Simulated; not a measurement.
# TiO$_{2}$: a failed or faulty run and its cure

System: TiO$_{2}$ (I4₁/amd, 6 atoms in the cell).
Method of run A: DFT, PBE, plane waves, PAW, Ueff = 4 eV on Ti d.

The structure derives from a Materials Project entry. Text and figures count atoms from 1; the logs count them from 0 in places.

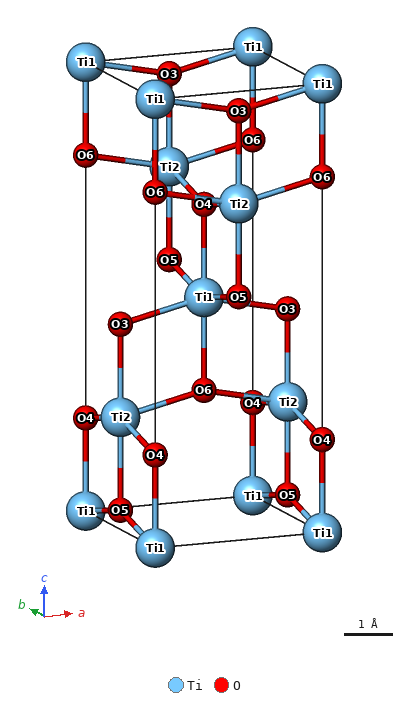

The input geometry (ball-and-stick view of the cell 2 times as large as that of the calculation, set on its symmetry axes, seen slightly off an axis; atoms are numbered from 1 in the order of the input). Near neighbours in the crystal (not all of them lie inside the picture): Ti has 6 O at 1.94 to 1.99 Å; O has 3 Ti at 1.94 to 1.99 Å.

### The input, run A
```yaml
crystal:
  lattice:
    - [-1.89126984, 1.89126984, 4.8075107874]
    - [1.89126984, -1.89126984, 4.8075107874]
    - [1.89126984, 1.89126984, -4.8075107874]
  atoms:
    - { symbol: Ti, position: [0.0, 0.0, 0.0] }
    - { symbol: Ti, position: [0.75, 0.25, 0.5] }
    - { symbol: O, position: [0.95715212, 0.45715212, 0.5] }
    - { symbol: O, position: [0.20715212, 0.20715212, 0.0] }
    - { symbol: O, position: [0.54284788, 0.04284788, 0.5] }
    - { symbol: O, position: [0.79284788, 0.79284788, 0.0] }
basis:
  ecutwfc: 420
kpoints:
  mp_grid: { grid: [8, 8, 8] }
hamiltonian:
  xc: pbe
  hubbard: { sites: [{ species: Ti, l: d, u_eff: 4.0 }] }
scf:
  max_iter: 75
output:
  forces: true
  eigenvalues: true
  stress: true
relax:
  adjacent_minimum: "off"
  f_tol: 0.005
  max_steps: 80
  cell: { stress_tol: 0.05 }
```

Launched with:
```bash
dft run input.yaml --threads 4 --pin off --max-ram 10240MiB --backend cpu --events-out ev --progress --plain --runs-dir out
```

Hardware: 4 threads of Arm Neoverse V2, 24 GiB of memory available, shared host.

### Output (run A)
```
Error: YAML parse error: `scf.occupations.method` is required: fixed only where the cell keeps a band gap throughout the run, explicit beside scf.occupations.values (under evaluate: without them), else a smearing such as fermi_dirac (scf.occupations.width is optional; its entry in the input reference gives the default)
```

Question: Diagnose this run and give a change of the input that cures it.

Answer: A setting was made wrong on purpose: no occupation method (`scf.occupations`). The program refused the input: “YAML parse error: `scf.occupations.method` is required: fixed only where the cell keeps a band gap throughout the run, explicit beside scf.occupations.values (under evaluate: without them), else a smearing such as fermi_dirac (scf.occupations.width is optional; its entry in the input reference gives the default)”

A run of the same system that converges differs from this input as follows (lines with − go, lines with + come):
```diff
-  max_iter: 75
+  occupations: { method: gaussian, width: 0.02 }
```

### Output, shortened to warnings, some set-up lines, iterations and results (run B)
```
Basis set: ecut = 420 eV, 1333 PW (Γ), FFT grids on a1+a3, a2+a3, a3, exchange–correlation on 54×54×80 points (8 copies of the dense FFT grid, shifted against one another)
Symmetry: 16 space group operations
k-points: 59 of 512
Initial density: superposition of atomic densities (chi_scale 0.1, normalization cell, long waves of neutral atoms under a Hubbard term (reshape's long-wave potential 0.00 eV rms, cloud 2.26 Å wide))
[...]
SCF iter   1: F=—  HF=-7271.742569 eV  |F-HF|=—  |Δ(HF+E_count)|=         —  Δρ=9.29e-2  dr2=6.30e0  ethr=3.10e-3  ⟨swp⟩=5.2  Hψ=7114  notcnv=0
SCF iter   2: F=—  HF=-7272.208505 eV  |F-HF|=—  |Δ(HF+E_count)|=   4.66e-1  Δρ=1.26e-1  dr2=1.00e1  ethr=3.10e-3  ⟨swp⟩=3.0  Hψ=4013  notcnv=0  defer=103
SCF iter   3: F=—  HF=-7270.711143 eV  |F-HF|=—  |Δ(HF+E_count)|=    1.50e0  Δρ=2.69e-2  dr2=3.99e-1  ethr=3.10e-3  ⟨swp⟩=4.1  Hψ=3869  notcnv=0  defer=103
SCF iter   4: F=—  HF=-7270.775851 eV  |F-HF|=—  |Δ(HF+E_count)|=   6.47e-2  Δρ=9.40e-3  dr2=2.53e-2  ethr=8.31e-4  ⟨swp⟩=2.5  Hψ=2920  notcnv=0  defer=99
SCF iter   5: F=—  HF=-7270.802932 eV  |F-HF|=—  |Δ(HF+E_count)|=   2.71e-2  Δρ=1.98e-3  dr2=1.38e-3  ethr=5.27e-5  ⟨swp⟩=2.6  Hψ=2850  notcnv=0  defer=99
[... 52 lines ...]
SCF iter   4: F=—  HF=-7270.852809 eV  |F-HF|=—  |Δ(HF+E_count)|=   2.99e-8  Δρ=1.14e-6  dr2=1.42e-9  ethr=2.47e-11  ⟨swp⟩=2.0  Hψ=2386  notcnv=0
SCF iter   5: F=—  HF=-7270.852809 eV  |F-HF|=—  |Δ(HF+E_count)|=   3.98e-9  Δρ=4.32e-7  dr2=1.63e-10  ethr=2.97e-12  ⟨swp⟩=2.0  Hψ=2581  notcnv=0
SCF iter   6: F=-7270.852809 eV  HF=-7270.852809 eV  |F-HF|=9.09e-13  |Δ(HF+E_count)|=   1.38e-9  Δρ=5.63e-8  dr2=1.35e-12  ethr=1.00e-12  ⟨swp⟩=5.0  Hψ=6011  notcnv=0
SCF 8 converged in 6 iterations: F = -7270.852809 eV  dr2 = 1.35e-12
relax step   8: F+E_penalty+E_count = -7270.85280883 eV  Δ(F+E_penalty+E_count) = -4.508e-4 eV  max|allowed force component| = 2.205e-4 eV/Å  Δτ_max = 0.0000 Å  P = +0.017 …
basis re-selected at this cell: Δ(F+E_penalty+E_count) = -4.508e-4 eV, ΔP = +0.005 GPa vs the last step (what re-selecting the basis moved, of the pressure what is left beyond the Pulay correction that the steps carried, after the strain that the cell walked since its last selection, with what the …
SCF converged after 6 iterations
Free energy (F): -7270.852809 eV
Harris-Foulkes:  -7270.852809 eV  (|F-HF|=9.09e-13)
Internal energy: -7270.852809 eV  (E = F + TS)
E sigma→0 (E₀):  -7270.852809 eV
Fermi energy:    8.343303 eV
--- Per-component energies (eV) ---
  E_band       = -483.647432
  E_kinetic    = 1243.288378
  E_local      = -3641.429761  (includes V_loc(G=0)·N_el)
  E_nonlocal   = 193.461530
  E_hartree    = 1406.333720
  E_xc         = -492.387240
  E_vxc        = -623.421703  (∫ρ·V_xc dr)
  E_hubbard    = 6.411478  (on-site DFT+U / exact-exchange correction)
  E_vhub       = 4.502327  (the Hubbard potential's part of the band-sum identity)
  E_paw        = -2720.053746  (= ΣΔE_a)
  E_vpaw       = -472.725955  (= ΣTr[D̂ρ^β])
  E_aug_tail   = 0.010304  (compensation charges beyond the density's cutoff)
  E_ewald      = -3266.487472
  E_smearing   = -0.000000  (= −TS)
  E_closure    = -0.000000  (closes the sum)
  Σ components = -7270.852809   (vs F -7270.852809, Δ=0.00e0)
--- Forces (eV/Å), atoms counted from 1 ---
  atom   1  Ti     0.00000000    -0.00000000     0.00000000
  atom   2  Ti     0.00000000    -0.00000000     0.00000000
  atom   3  O      0.00000000     0.00000000    -0.00022051
  atom   4  O      0.00000000     0.00000000    -0.00022051
  atom   5  O      0.00000000     0.00000000     0.00022051
  atom   6  O     -0.00000000     0.00000000     0.00022051
  max |Σ_I F_I| component: 8.35e-18 eV/Å
--- Stress (GPa, compression-positive) ---
        0.009878       0.000000      -0.000000
        0.000000       0.009878      -0.000000
       -0.000000       0.000000       0.031204
  P = ⅓ Tr σ = 0.0170 GPa (0.170 kbar)
Occupation matrices written to [file]
--- Relaxed structure (6 steps of the walk, 6 accepted, 2 SCFs on fresh bases) ---
  F+E_penalty+E_count = -7270.85280883 eV   max|allowed force component| = 2.205e-4 eV/Å   (the final SCF, on the basis selected at the relaxed cell)
  cell:  # Å, volume = 71.2465 Å³
    - [-1.9090003420989319, 1.9090003420989319, 4.887556423445001]
[...]
```

### The two runs side by side

| quantity | run A | run B |
| --- | --- | --- |
| outcome | refused | converged |
| free energy per atom (eV) | – | −1211.8088 |
| gap on the mesh (eV) | – | 2.65 |
| pressure (GPa) | – | 0.02 |
| volume per atom (Å³) | – | 11.87 |
| largest force (eV/Å) | – | 0.000 |
| SCF iterations | – | 46 |
| irreducible k-points | – | 59 |
